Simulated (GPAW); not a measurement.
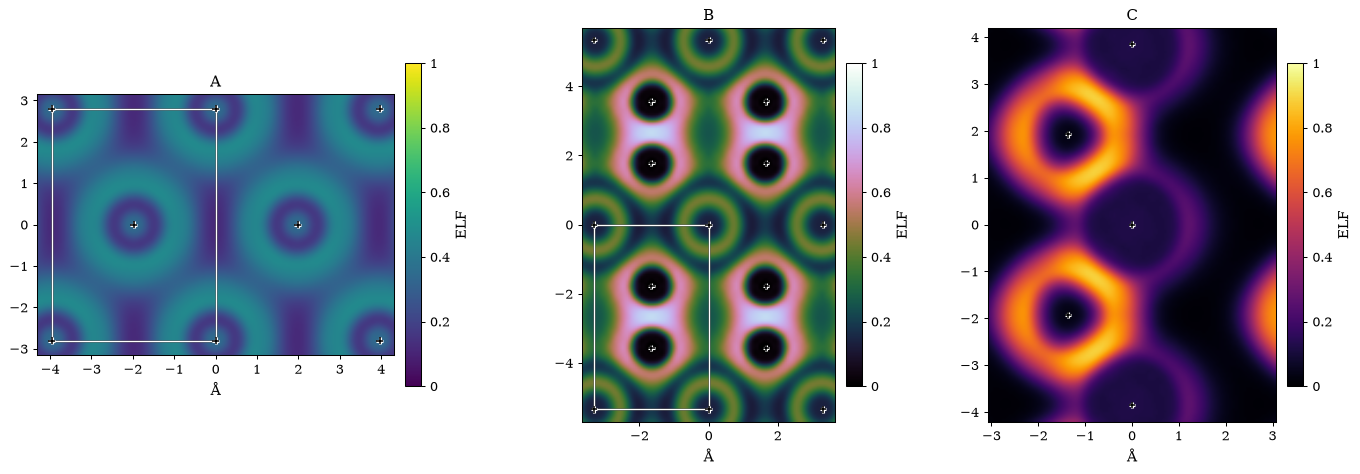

The ELF of 3 systems, each on a plane through atoms (crosses mark nuclei in the plane).

Method: Kohn-Sham DFT of a periodic cell, PBE, GPAW PAW data sets (gpaw-data 1.2.1) in GPAW.

System 1: Bi, the (101) plane of the conventional cell. Space group Im-3m; a structure from a database of computed crystals, not necessarily the ambient phase.

```cif
data_structure
_symmetry_space_group_name_H-M 'P 1'
_symmetry_Int_Tables_number 1
_cell_length_a 3.9629
_cell_length_b 3.9629
_cell_length_c 3.9629
_cell_angle_alpha 90.000
_cell_angle_beta 90.000
_cell_angle_gamma 90.000
_cell_volume 62.23
loop_
_atom_site_label
_atom_site_type_symbol
_atom_site_fract_x
_atom_site_fract_y
_atom_site_fract_z
_atom_site_occupancy
Bi1 Bi 0.00000 0.00000 0.00000 1
Bi2 Bi 0.50000 0.50000 0.50000 1
```

System 2: GaP, the (110) plane of the conventional cell. Space group F-43m; computed pressure about 5 GPa in this cell.

```xyz
8
Lattice="5.4505 0.0000 0.0000 0.0000 0.0000 -5.4505 0.0000 5.4505 0.0000" Properties=species:S:1:pos:R:3 pbc="T T T"
Ga    2.7252    0.0000   -2.7252
Ga    0.0000    2.7252   -2.7252
Ga    0.0000    0.0000    0.0000
Ga    2.7252    2.7252    0.0000
P     4.0879    1.3626   -4.0879
P     1.3626    4.0879   -4.0879
P     1.3626    1.3626   -1.3626
P     4.0879    4.0879   -1.3626
```

System 3: NbB2, the (110) plane of the conventional cell. Space group P6/mmm; computed pressure about 5 GPa in this cell.

```
Nb B
1.0
     3.08600    0.00000    0.00000
    -1.54300    2.67255    0.00000
     0.00000    0.00000    3.30600
Nb B
1 2
Cartesian
  0.0000 0.0000 0.0000
  1.5430 0.8908 1.6530
  0.0000 1.7817 1.6530
```

**Match each panel to its system.**

Panel A is system 1, Bi: the plane holds Bi. Bi–Bi (3.43 Å): the ELF is about 0.30 at the midpoint. Panel B is system 3, NbB2: the plane holds Nb and B. B–B (1.78 Å): the ELF peaks at about 0.85 between the atoms. Panel C is system 2, GaP: the plane holds Ga and P. Ga–P (2.36 Å): the ELF peaks at about 0.90 between the atoms: localised, covalent bonding.

Time and hardware: 3 timed runs behind this (PBE single point) took 8.5 to 47 s of wall time each, on one thread of Arm Neoverse V1. The hosts were shared with other jobs, which can slow a run.
